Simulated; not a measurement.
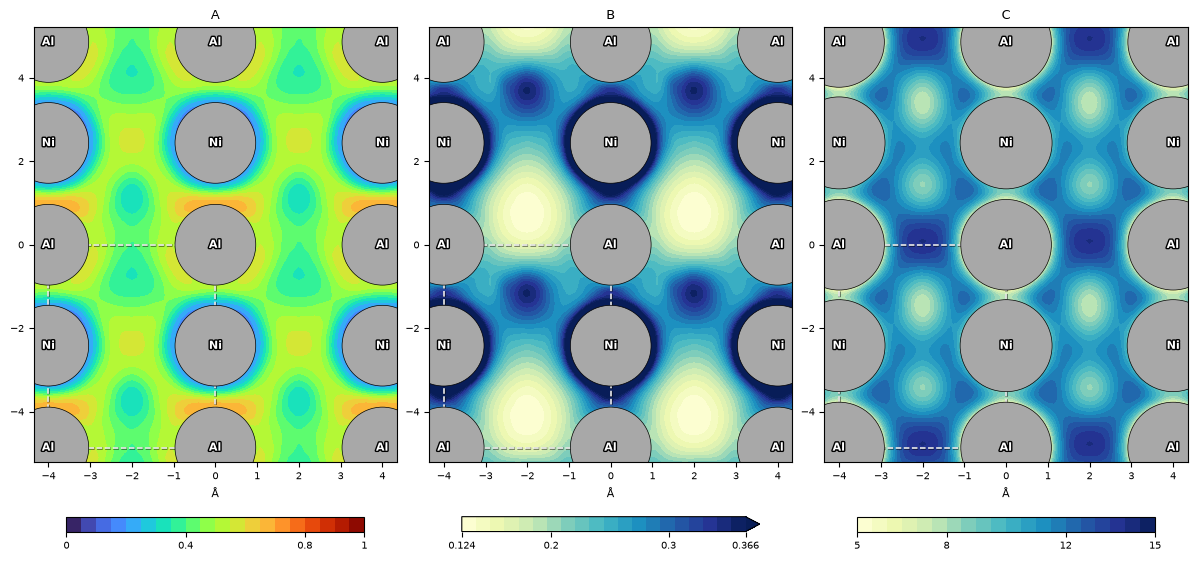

Al3Ni2: 3 fields on the (100) plane of the conventional cell, with unlabelled colour scales. Grey discs cover the atomic cores.

Space group P-3m1; computed without spin polarisation.

These are results of DFT PBEsol, scalar-relativistic, plane waves, PAW, not measurements.

> Match the panels to the quantities (electron localisation function, electrostatic potential energy of an electron and valence pseudo-density).

Panel A: electron localisation function. Panel B: valence pseudo-density. Panel C: electrostatic potential energy of an electron (low next to the atoms, rising into the space between them). From the grid: Al–Ni (2.44 Å): the density is about 0.37 e/Å³ at the midpoint; the ELF peaks at about 0.70 between the atoms.

Run time: the PBEsol cell relaxation behind this (5 atoms in its input) took 64 s of wall time on one thread of Arm Neoverse V1, with a peak memory of 0.47 GiB. The host was shared with other jobs. The program was a development build.
